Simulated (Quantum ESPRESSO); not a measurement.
## Energy of CS2 along an even scaling of the cell

System: CS2 (Cmce, 6 atoms in the cell).
Method: Kohn-Sham DFT of a periodic cell, PBEsol, GBRV 1.5 PBEsol, no spin polarisation (Quantum ESPRESSO 7.5).

The 7 runs differ only in the geometry, by an even scaling of the cell at fixed fractional positions. The structure derives from a Materials Project entry.

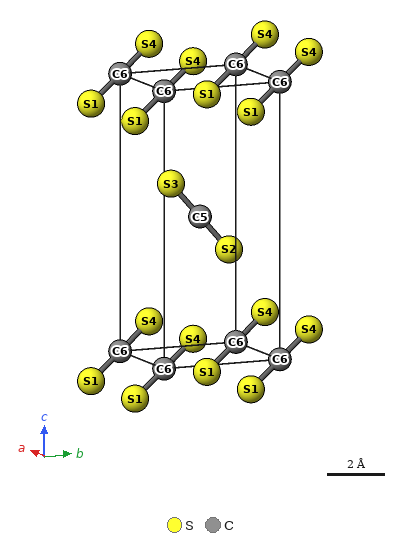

Figure 1. The structure of run 4 (ball-and-stick view of the cell of the calculation, seen at an oblique angle; atoms are numbered from 1 in the order of the input). An atom can appear more than once, as a periodic image.

## Input of run 4
```
&CONTROL
  calculation = 'scf'
  prefix = 'pwscf'
  outdir = './tmp'
  pseudo_dir = './pseudo'
  tstress = .true.
  disk_io = 'nowf'
/
&SYSTEM
  ibrav = 0
  nat = 6
  ntyp = 2
  ecutwfc = 45
  ecutrho = 360
  nbnd = 24
  occupations = 'smearing'
  smearing = 'fd'
  degauss = 0.00367493
/
&ELECTRONS
  conv_thr = 1.2d-09
  electron_maxstep = 120
  mixing_beta = 0.5
/
ATOMIC_SPECIES
S     32.0600 s_pbesol_v1.4.uspp.F.UPF
C     12.0110 c_pbesol_v1.2.uspp.F.UPF
CELL_PARAMETERS angstrom
   3.6457880000   -2.9943140000    0.0000000000
   3.6457880000    2.9943140000    0.0000000000
   0.0000000000    0.0000000000    9.8512570000
ATOMIC_POSITIONS crystal
S      0.1815210000    0.8184790000    0.8868670000
S      0.3184790000    0.6815210000    0.3868670000
S      0.6815210000    0.3184790000    0.6131330000
S      0.8184790000    0.1815210000    0.1131330000
C      0.5000000000    0.5000000000    0.5000000000
C      0.0000000000    0.0000000000    0.0000000000
K_POINTS automatic
6 6 3 0 0 0
```

Command:
```bash
OMP_NUM_THREADS=1 mpirun -n 2 pw.x -nk 2 -in pw.in > pw.out
```

Run 6 differs from it as follows:
```diff
-   3.6457880000   -2.9943140000    0.0000000000
-   3.6457880000    2.9943140000    0.0000000000
-   0.0000000000    0.0000000000    9.8512570000
+   3.6937643965   -3.0337173871    0.0000000000
+   3.6937643965    3.0337173871    0.0000000000
+   0.0000000000    0.0000000000    9.9808936690
```

## Results, with one run withheld

| run | volume per atom (Å³) | free energy per atom, from the lowest run given (meV) | pressure (GPa) | gap on the mesh (eV) |
| --- | --- | --- | --- | --- |
| 1 | 33.697 | 17.33 | 2.80 | 3.45 |
| 2 | 34.414 | 7.11 | 1.73 | 3.44 |
| 3 | 35.131 | 1.48 | 0.76 | 3.42 |
| 4 | 35.848 | 0.00 | −0.13 | 3.41 |
| 5 | 36.564 | 2.28 | −0.93 | 3.40 |
| 6 | 37.281 | ? | ? | ? |
| 7 | 37.998 | 16.76 | −2.31 | 3.36 |

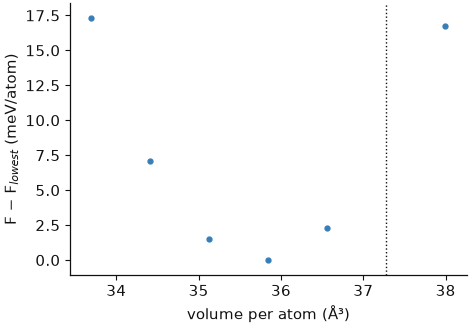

Figure 2. Free energy per atom of the runs given; the dotted line marks run 6.

Estimate the energy of run 6 from the others.

A cubic polynomial in V^(−2/3) (the Birch–Murnaghan form), fitted to the 6 runs given, misses them by under 0.01 meV per atom. With x = V^(−2/3) − 0.09247 Å⁻², it reads F = 0.11646 + 852.16 x + 1.2543e+06 x² − 6.324e+05 x³ (meV per atom). At run 6 it gives 7.97 meV per atom, and the run itself gives 7.97. The slope of the fit gives a pressure −dF/dV of −1.63 GPa there, and the run prints −1.65 GPa. The fit has its minimum at 35.760 Å³ per atom, where V d²F/dV² gives 42.4 GPa. Cell shape and fractional positions are held, so this is the stiffness under even scaling; the relaxed bulk modulus wasn't computed and can be far lower in a crystal of layers, chains or molecules like this one. The gap on the mesh goes, without turning, from 3.45 eV in run 1 to 3.36 eV in run 7; run 6 has 3.38 eV. These are gaps of this functional on this mesh, which can miss the band edges; they aren't the measured gap.

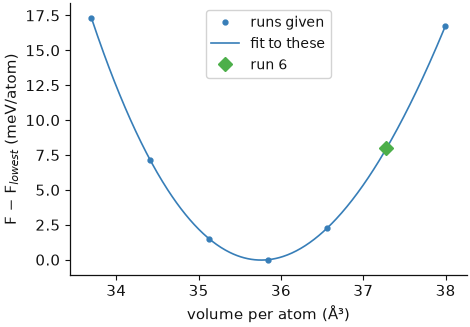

Figure 3. The fit and the withheld run.

## Some lines of the output (run 6)
```
[...]
     total energy              =    -118.66044171 Ry
     total energy              =    -118.76198205 Ry
     total energy              =    -118.81177299 Ry
     total energy              =    -118.81393363 Ry
     total energy              =    -118.81411096 Ry
     total energy              =    -118.81415335 Ry
     total energy              =    -118.81415756 Ry
     total energy              =    -118.81415861 Ry
     total energy              =    -118.81415865 Ry
     the Fermi energy is    -0.6002 ev
!    total energy              =    -118.81415866 Ry
     The total energy is F=E-TS. E is the sum of the following terms:
     Computing stress (Cartesian axis) and pressure
          total   stress  (Ry/bohr**3)                   (kbar)     P=      -16.50
```

Timing: 7 timed runs behind this (PBEsol single point; inputs of 6 atoms) took 49 to 57 s of wall time each (median 51 s), on 2 MPI ranks of Arm Neoverse V2. The hosts were shared with other jobs.
